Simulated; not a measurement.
```
Pb S
1.0
     5.95559    0.00000    0.00000
     0.00000    5.93709    0.00000
     0.00000    0.00000    5.93709
Pb S
4 4
Direct
  0.49989 0.00000 0.00000
  0.49989 0.50000 0.50000
  0.00011 0.50000 0.00000
  0.00011 0.00000 0.50000
  0.49966 0.50000 0.99996
  0.49966 0.00000 0.49996
  0.00034 0.00000 0.99996
  0.00034 0.50000 0.49996
```

Space group I4/mmm (the run itself found Aem2); a cell that goes back to a database of computed crystals (as listed there, or changed since), not necessarily the ambient phase; started from the database structure prototype, which need not be the ambient phase.

Computed with DFT, PBE, plane waves, PAW.

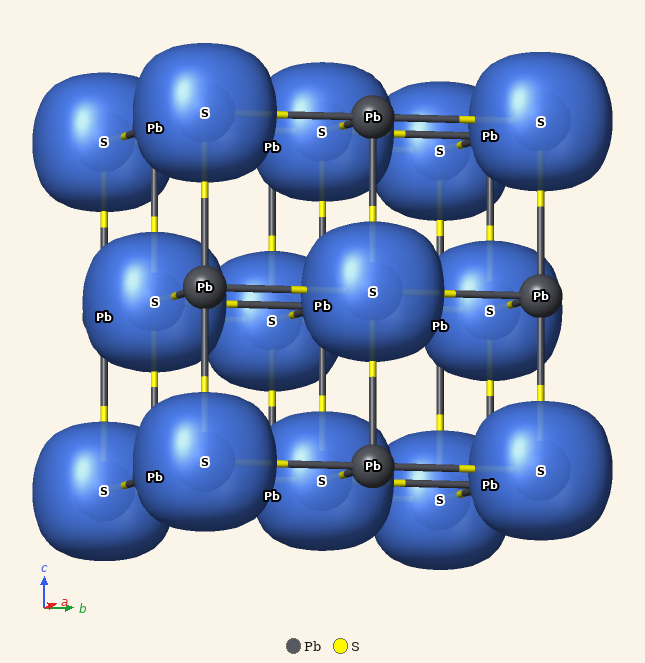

PbS. Isosurface of the electron localisation function at 0.65 (blue), seen at an oblique angle. Only the valence region is drawn (cores and ρ < 0.01 e/Å³ removed). Sticks mark near contacts.

In a PAW calculation such maps are meaningful between the atoms, not at the nuclei.

Identify the bonds, lone pairs and shells in this picture.

Answer. The ELF exceeds this value in four regions wrapped around S (the valence shell of each), counted in one cell of 8 atoms. Regions shared between cells count once.

Values along some short contacts:
Pb–S (2.97 Å): the ELF peaks at about 0.85 in the valence shell of S, 0.8 Å from its nucleus, and drops to about 0.20 between the two atoms.

The PBE single point behind this (4 atoms in its input) needed 0.97 s on 4 threads of Intel Xeon 6975P-C (Granite Rapids), with a peak memory of 0.44 GiB. The command was `dft run input.yaml --threads 4 --pin off --max-ram 4608MiB --backend cpu --events-out ev --progress --plain --runs-dir out`. The host was shared, so the time is rough. The program was a development build.
